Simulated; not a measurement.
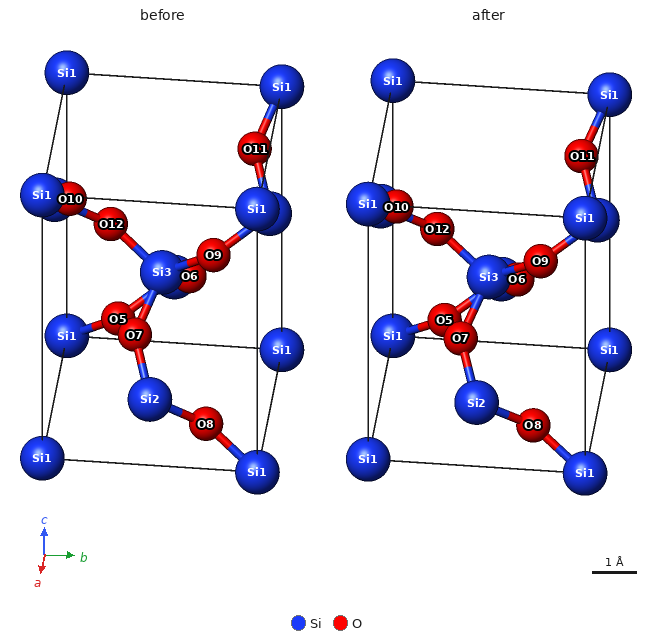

Left: solid SiO₂ (set up in I-42d). Right: the same structure after one change, at the same scale. A ball-and-stick model of the cell of the calculation, seen from a free direction.

These are results of an electronic-structure code, DFT LDA, scalar-relativistic, plane waves, PAW, not measurements. (plane-wave cutoff 420 eV; k-point mesh 6 × 6 × 4; occupations gaussian; smearing width 0.02 eV; no spin polarisation)

Question: What distinguishes the right structure from the left one?

Answer: Uniaxial strain along c, −3.0 %, is applied. The a and b axes and the atoms are relaxed.

Question: And its effect?

Answer: The energy rises by 2.8 meV per atom. The pressure goes from 0.0 to 0.7 GPa. The principal stresses (compression positive) are 2.0 GPa along c and none across it. The volume changes by −1.3 %, with a = b 4.929 → 4.971 Å (+0.9 %), c 7.289 → 7.070 Å (−3.0 %). The largest moves relative to the cell, 0.017 Å, are those of O atoms. Si stays in place. The space group stays I-42d (No. 122).

Wall time of the runs with 12 atoms in the input, where recorded: LDA single point, 23 s on one thread of virtual AMD Turin (Zen 5); LDA cell relaxation, 3.5 min on one thread of Intel Xeon at 2.5 GHz (Skylake/Cascade Lake). The times give a sense of scale, and aren't a controlled comparison. The hosts were shared, and the program was a development build.
